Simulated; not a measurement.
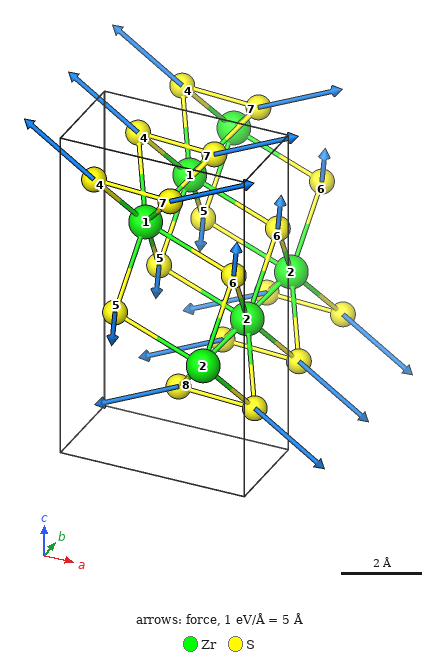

Starting geometry of crystalline ZrS3 (set up in P2_1/m) with the computed forces as blue arrows. Style: ball-and-stick. Shown: the cell of the calculation, repeated 1 × 3 × 1 with one cell outlined, from a free direction.

Case: volume × 0.91, shape and atoms relaxed.

Computed with DFT PBE+D3(BJ), scalar-relativistic, plane waves, PAW. Settings: plane-wave cutoff 420 eV; k-point mesh 6 × 8 × 4; occupations gaussian; smearing width 0.02 eV; no spin polarisation; cell relaxed at fixed volume; force threshold 0.01 eV/Å; at most 30 steps.

Is this structure relaxed? If not, where do the atoms go?

It isn't relaxed: the largest force vector, on S atoms, is 0.48 eV/Å. The final displacements follow the starting forces only in part (cosine between the two patterns 0.63). The energy falls by 26.3 meV per cell of the calculation in 3 accepted moves (5 points after the start). Largest force component: 0.43 eV/Å at the start, 0.0033 eV/Å at the end. The pressure goes from 7.27 to 5.53 GPa. The line search rejected the trial step at point 1 of the run, counted from 0. The SCF was repeated once at an unchanged geometry on a basis and grid sized afresh for the cell, which shifted the energy by less than 0.05 meV per cell of the calculation at most. The largest moves relative to the cell, 0.046 Å, are those of S atoms. By element the largest moves are S 0.046 Å, Zr 0.018 Å. The drawn cell changes at constant volume: a 4.943 → 4.946 Å (+0.1 %), b 3.533 → 3.546 Å (+0.4 %), c 8.514 → 8.476 Å (−0.4 %). Among the contacts that change: S–S 2.063 → 2.087 Å, S–Zr 2.560 → 2.579 Å, S–Zr 2.545 → 2.557 Å. The space group stays P2_1/m (No. 11). Cost: 59 s on 2 threads of Arm Neoverse V2, on a shared host, peak memory 0.61 GiB.
